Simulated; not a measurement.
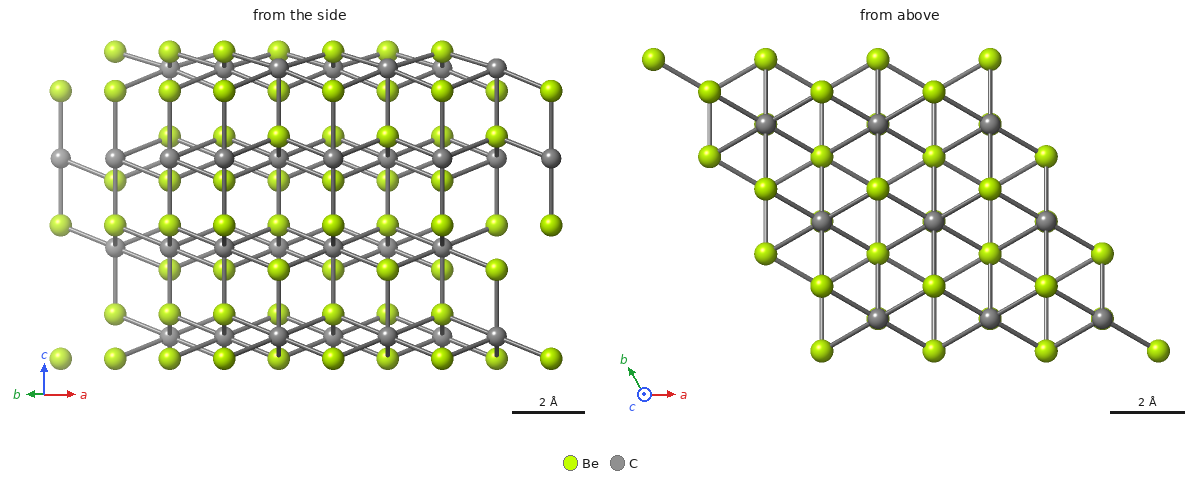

A ball-and-stick picture of a periodic slab, seen from the side and from above. The surface normal points up in side views; the vacuum is left out. 3×3 cells are drawn in the plane, with atoms at the edges repeated.

The cell holds 8 Be, 4 C. The slab was cut from bulk Be2C (Fm-3m).

### How thick is it?

About 9 Å from the lowest to the highest atom.

### Which crystal face is exposed?

(1 1 1).

Electronic-structure method: DFT PBEsol, scalar-relativistic, plane waves, PAW. Parameters: plane waves up to 420 eV, k-point mesh 9×9×1, Gaussian smearing of 0.05 eV, no spin polarisation.

### What band alignment to vacuum does the top face give?

The valence edge lies 3.46 eV below it (ionisation potential) and the conduction edge 2.07 eV (electron affinity). These are Kohn-Sham band edges, only estimates of the true removal and addition energies, and on cut faces they can belong to dangling-bond states in place of the bulk bands.

The model was built from a structure based on an entry of the Crystallography Open Database, from which, or from its relaxed cell, a slab was cut. The atoms were relaxed in a fixed cell with DFT PBEsol, scalar-relativistic, plane waves, PAW, but for six held in place.

Some atoms or directions were held in place while the rest relaxed, and force components of up to 1.4 eV/Å remain.

Time and hardware: the PBEsol relaxation behind this (12 atoms in its input) needed 17 s (wall time) on one thread (processor not recorded). The program was a development build.
